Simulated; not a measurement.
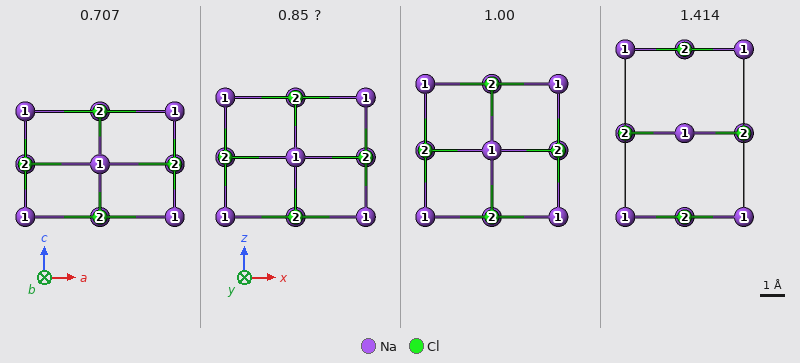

Crystalline NaCl (Fm-3m): the ratio of the cell's length along z to its lengths across, counted as 1 for the reference, is changed at fixed volume (a tetragonal or Bain path), with the atoms kept at their fractional coordinates. x, y and z are the Cartesian axes of the input. The picture is a ball-and-stick view of the conventional cell (4 times the calculation's cell), seen along the b axis. Lengths and directions refer to the drawn axes.

Computed with DFT r2SCAN, scalar-relativistic, plane waves, PAW. Settings: plane-wave cutoff 500 eV; k-point mesh 8 × 8 × 8; occupations gaussian; smearing width 0.05 eV; no spin polarisation. Energies (free energies at the smearing named) are counted from the cell as listed in its source, which wasn't relaxed.

```tsv
axial ratio over its reference value	energy change (meV/atom)
0.707	432
0.780	180
0.850	?
1.000	0
1.200	54
1.414	194
```

**Fill in the missing row.**

A straight line between the two neighbours gives 123 meV/atom. A cubic through the four nearest rows (0.707, 0.780, 1.000, 1.200) gives, with Lagrange weights, (−0.3485)(432) + (1.1130)(180) + (0.2718)(0) + (−0.0363)(54) = 48 meV/atom. The calculation gives 65 meV/atom, so the cubic is 17 meV/atom too low and the straight line 58 meV/atom too high, as the curve bends upwards here.

The whole profile:

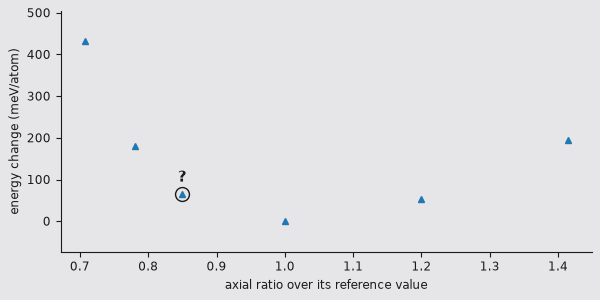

Run times: 6 of the runs behind this (r2SCAN single point; inputs of 2 atoms) needed 2.4 to 4.7 s of wall time each (median 4.4 s), on one thread (processor not recorded). The program was a development build.
